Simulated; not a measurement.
The input:

```
crystal:
  lattice:
    - [1.59866161, 0.92298284, 5.66412942]
    - [-3.19732322, 1.84596568, 11.32825884]
    - [0.0, -1.84597563, 5.66412942]
  atoms:
    - { symbol: Sc, position: [0.5, 0.25, 0.5] }
    - { symbol: Sc, position: [0.5, 0.75, 0.5] }
    - { symbol: O, position: [0.1052, 0.0526, 0.1052] }
    - { symbol: O, position: [0.1052, 0.5526, 0.1052] }
    - { symbol: O, position: [0.8948, 0.4474, 0.8948] }
    - { symbol: O, position: [0.8948, 0.9474, 0.8948] }
    - { symbol: Cu, position: [0.0, 0.0, 0.0] }
    - { symbol: Cu, position: [0.0, 0.5, 0.0] }
kpoints:
  mp_grid: { grid: [7, 4, 7], shift: [0.5, 0.5, 0.5] }
magnetization:
  spin_polarized: true
scf:
  occupations: { method: fermi_dirac }
  lower_state_search: "off"
  max_iter: 200
hamiltonian:
  pseudopotentials: { kind: paw }
  xc: r2scan
  hubbard:
    projectors: all-electron-ortho-atomic
    sites: [{ species: Cu, l: d, u: 2.67, j: 0.86 }]
basis:
  ecutwfc: 500
  fft_grid_basis: typed
output:
  forces: true
  stress: true
  eigenvalues: true
  bader: true
  populations: true
  elf: true
  write_potential: true
  volumetric_format: npy
  dos:
    e_range: [-12, 8]
    de: 0.05
    projected: { site_lists: { Cu: [Cu], O: [O], Sc: [Sc] } }
checkpoint:
  read: saved_state
```

What Bader charges does it give?

The Bader charges are Sc +2.09 e, Cu +0.58 e and O −1.34 e. Summed over the cell, Sc gives up most (4.2 e) and O takes most (5.3 e). Cu has the largest basins, 15.8 Å³ on average, and Sc the smallest, 8.4 Å³.

The atoms aren't at rest in this cell (largest force 1.0 eV/Å), so the relaxed material can differ. The run started without moments.

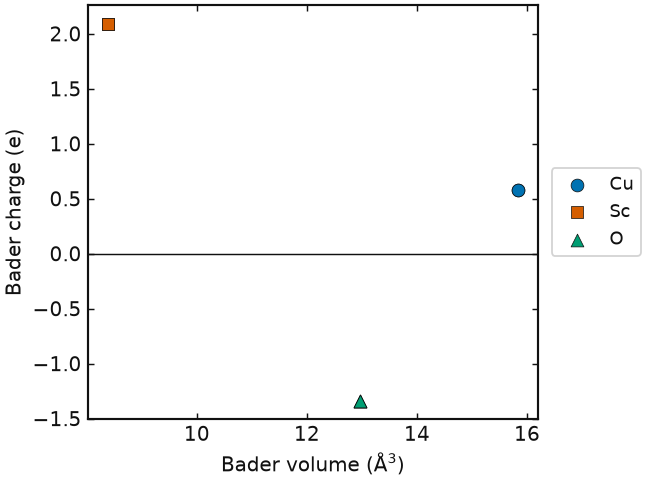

Bader charges of the atoms (positive: electrons lost), against the volumes of their basins.

Timing: the run behind this (8 atoms in its input) needed 1.8 min of wall time on one thread (processor not recorded). The program was a development build.
